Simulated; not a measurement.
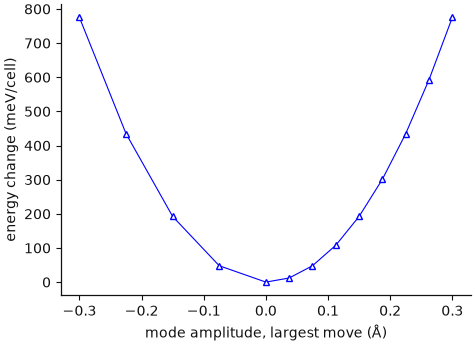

Plotted: energy change against mode amplitude for TiSi₂, space group Fddd (No. 70).

The given structure:
```
CELL_PARAMETERS angstrom
0.00000 4.13518 4.27960
2.40387 0.00000 4.27960
2.40387 4.13518 0.00000
ATOMIC_POSITIONS crystal
Ti 0.75000 0.75000 0.75000
Ti 0.50000 0.50000 0.50000
Si 0.08682 0.41318 0.08682
Si 0.41318 0.08682 0.41318
Si 0.16318 0.83682 0.16318
Si 0.83682 0.16318 0.83682
```

Displacement pattern for amplitude 1 (x, y, z for each atom, in the order of the cell):
```
atom      x     y      z
 Ti1   0.51  0.00   0.00
 Ti2   0.51  0.00   0.00
 Si3  -0.44  0.00  -0.90
 Si4  -0.44  0.00   0.90
 Si5  -0.44  0.00  -0.90
 Si6  -0.44  0.00   0.90
```

Method: a normal mode of the cell frozen into a crystal at growing amplitude, by plane-wave density functional theory with PAW datasets, free energies less that of the undisturbed cell; scalar-relativistic. Level: PBE, no spin polarisation.

- wave cutoff: 420 eV
- k mesh: 14×14×14
- occupations: Gaussian
- smearing width: 0.15 eV
- k shift: (0, 0, 0) (mesh steps)
- start: relaxed

The points at mode amplitude −0.225, −0.075, 0.15 and 0.3 follow from computed ones by symmetry.

> Is the starting structure at a minimum along this coordinate?

Yes: the energy rises on both sides of the starting structure, which is therefore a minimum along this path.

> What does the calculation give for the harmonic force constant k (E = k x²/2 near the start)?

17 eV/Å².

The computed values:

| mode amplitude, largest move (Å) | energy change (meV/cell) |
| --- | --- |
| −0.3000 | 775.1 |
| −0.2250 | 434.7 |
| −0.1500 | 192.3 |
| −0.0750 | 47.9 |
| 0.0000 | 0.0 |
| 0.0375 | 12.0 |
| 0.0750 | 47.9 |
| 0.1125 | 107.9 |
| 0.1500 | 192.3 |
| 0.1875 | 301.2 |
| 0.2250 | 434.7 |
| 0.2625 | 592.8 |
| 0.3000 | 775.1 |

Timing: 9 of the runs behind this (PBE single point; inputs of 6 atoms) took 15 to 59 s of wall time each (median 45 s), on 1 to 2 threads of AMD EPYC 9R45 (Zen 5) or Intel Xeon at 2.7 GHz. Launch command of the longest: `dft run input.yaml --threads 2 --pin off --max-ram 5120MiB --backend cpu --events-out ev --progress --plain --runs-dir out`. The hosts were shared, and the program was a development build.
